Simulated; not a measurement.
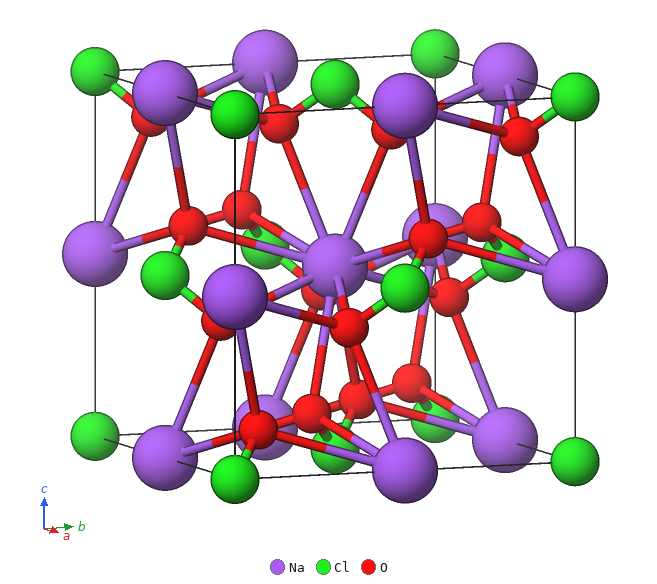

The crystal in a ball-and-stick representation, seen slightly off an axis. The parallelepiped is the conventional unit cell.

The box has a = 7.250 Å, b = 7.250 Å, c = 7.250 Å, α = 90.00°, β = 90.00°, γ = 90.00°.

Bonding distances used: Cl–O up to 1.95 Å, Na–O up to 3.48 Å (cut-off distances).

The composition is NaClO4.

Lattice type?

Answer. Face-centred cubic.

Which atoms are bonded to O?

Answer. Each O has three Na and one Cl in a distorted tetrahedral arrangement (about 3.0 Å to Na, 1.5 Å to Cl).

What is the topology of the bonding, in broad terms?

Answer. With all bonds counted the structure is a three-dimensional framework. Leaving out the bonds to Na, what remains is separate ClO4 groups.

The cell started as a structure as deposited in the Crystallography Open Database. The atoms were relaxed in a fixed cell with DFT PBE+D3(BJ), scalar-relativistic, plane waves, PAW.

Time and hardware: the PBE+D3(BJ) relaxation behind this (6 atoms in its input) took 22 s of wall time on one thread of Arm Neoverse V2. The host was shared, so the time is rough. The program was a development build.
